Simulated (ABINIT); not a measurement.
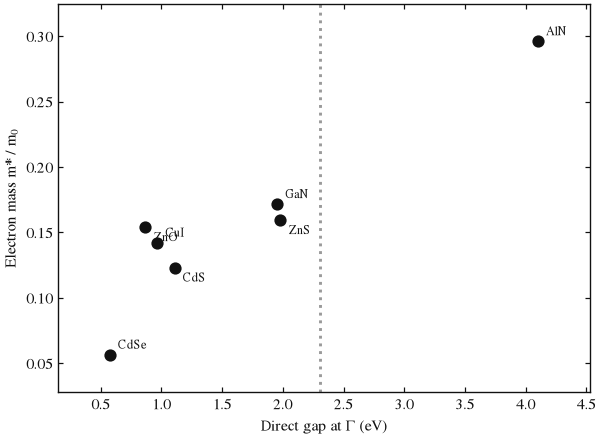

Electron mass at the conduction-band bottom at Γ (harmonic mean of the principal masses, from density-functional perturbation theory in ABINIT) against the direct gap on the same cell, functional and potentials, for wurtzite compounds. No spin polarisation, no spin-orbit coupling; potentials: PseudoDojo NC SR LDA v0.4.1 standard, PseudoDojo NC SR PBE v0.4.1 standard and PseudoDojo NC SR PBEsol v0.4.1 standard.

| compound | functional | a (Å) | gap at Γ (eV) | m*/m0 |
| --- | --- | --- | --- | --- |
| CdSe | PBEsol | 4.300 | 0.575 | 0.056 |
| ZnO | PBE | 3.249 | 0.869 | 0.154 |
| CuI | PBEsol | 4.310 | 0.966 | 0.142 |
| CdS | PBE | 4.199 | 1.109 | 0.123 |
| GaN | PBE | 3.189 | 1.954 | 0.172 |
| ZnS | LDA | 3.811 | 1.981 | 0.159 |
| AlN | PBEsol | 3.113 | 4.104 | 0.296 |

MgTe (LDA, a = 4.520 Å) has a gap of 2.309 eV (dotted line). Estimate its electron mass.

Answer. The two-band k·p rule m0/m* = 1 + Ep/Eg turns each pair into an energy Ep: CdSe 9.6, ZnO 4.8, CuI 5.8, CdS 7.9, GaN 9.4, ZnS 10.5 and AlN 9.8 eV, with a median of 9.4 eV. Ep varies from compound to compound, so the gap fixes the mass only roughly. With the median, m*/m0 = 1/(1 + 9.4/2.309) = 0.197. The run gives 0.162 (Ep = 12.0 eV), so the estimate is 22 % high.

This Ep is only what the two-band rule gives at this level of theory; tabulated Kane energies are larger. An understated gap makes such a mass too light. Spin-orbit coupling is left out, which matters for I, Te and Se. ZnO and GaN: the cell was built from a pattern and not relaxed, so its bond lengths can be off. The usual form of CuI is zincblende. The usual form of ZnS is zincblende, though both occur.

Run times: 16 timed runs behind this (inputs of 4 atoms) took 20 s to 21 min of wall time each (median 3.6 min), on one thread of various AMD EPYC, Arm Neoverse and Intel Xeon processors. For example: PBE single point (3 runs), 2 to 3.6 min each; LDA single point (2 runs), 2.2 to 3.1 min each; PBEsol single point (3 runs), 39 s to 5.9 min each. Launch command: `abinit run.abi > log 2>&1`. Each time covers all that its run computed. The hosts were shared with other jobs.
